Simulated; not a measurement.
System: Na₂Ti₂Sb₂O, space group I4/mmm (No. 139), 7 atoms in the cell.

```yaml
crystal:
  lattice:
    - [-2.09504, 2.09504, 8.35369]
    - [2.09504, -2.09504, 8.35369]
    - [2.09504, 2.09504, -8.35369]
  atoms:
    - { symbol: Sb, position: [0.12149, 0.12149, 0.00000] }
    - { symbol: Sb, position: [0.87851, 0.87851, 0.00000] }
    - { symbol: Na, position: [0.31880, 0.31880, 0.00000] }
    - { symbol: Na, position: [0.68120, 0.68120, 0.00000] }
    - { symbol: Ti, position: [0.50000, 0.00000, 0.50000] }
    - { symbol: Ti, position: [0.00000, 0.50000, 0.50000] }
    - { symbol: O, position: [0.50000, 0.50000, 0.00000] }
```

DFT with r2SCAN, PAW plane waves, spin-polarised, 5×5×6 k mesh, 500 eV cutoff.

What Bader charges does it give?

The Bader charges are Ti +1.43 e, Na +0.82 e, O −1.42 e and Sb −1.54 e. Summed over the cell, Ti gives up most (2.9 e) and Sb takes most (3.1 e). The largest moments sit on Ti, up to 0.3 μB, 1 up and 1 down; the cell's net moment is 0.0 μB.

This magnetic state lies 5 meV an atom above the lowest one found.

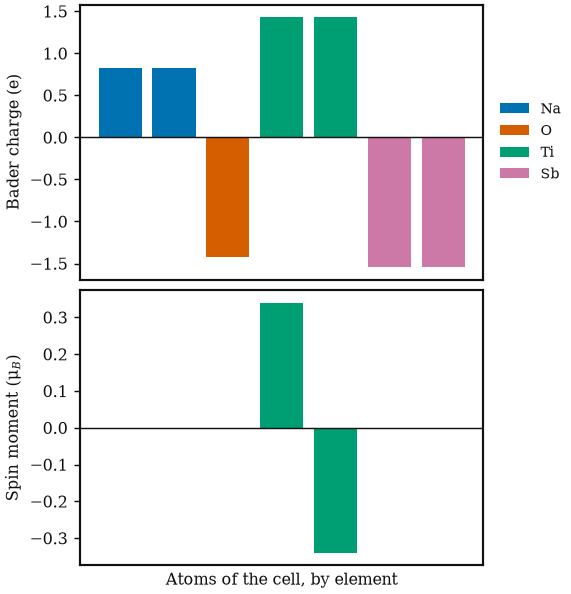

Bader charges of the atoms (positive: electrons lost), with their spin moments below.

Time and hardware: the run behind this (7 atoms in its input) took 5.2 min on 2 threads (processor not recorded). The program was a development build.
